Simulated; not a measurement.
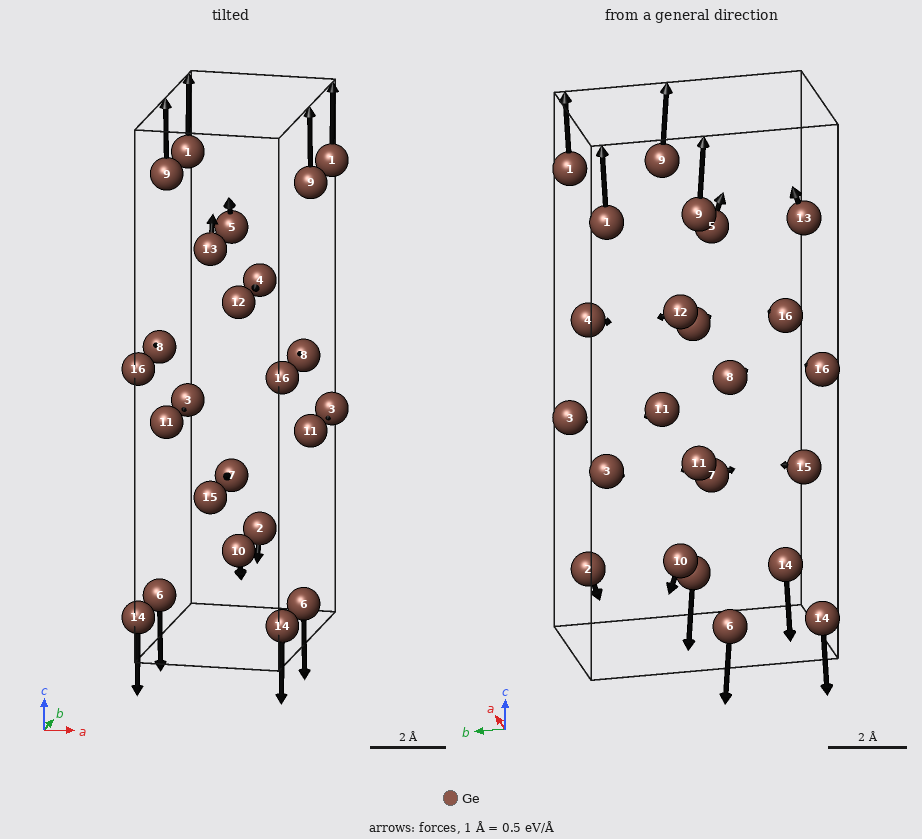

The image is a spheres-only drawing of a crystal, viewed slightly off an axis and from a general direction. The frame is the simulation cell; atoms at its boundary are shown with their periodic copies. The arrows are the computed forces on the atoms.

System: Ge. All computed values are from DFT PBEsol, scalar-relativistic, plane waves, PAW. Settings: a kinetic-energy cutoff of 420 eV, k-grid 12×7×4, Gaussian smearing of 0.15 eV, no spin polarisation.

Is this geometry relaxed?

No. The atoms still feel forces of up to about 0.87 eV/Å, far above a usual threshold of 0.01 to 0.03 eV/Å.

Where does the largest force act?

Ge1, Ge6, Ge9 and Ge14, about 0.87 eV/Å.

The structure comes from a structure listed in the Materials Project. The crystal was then opened or pressed together across a cut. It was run through an electronic-structure code as a DFT input.

The PBEsol single point behind this (16 atoms in its input) needed 70 s on 2 threads of virtual AMD Turin (Zen 5), with a peak memory of 2.8 GiB. The host was shared, so the time is rough. The program was a development build.
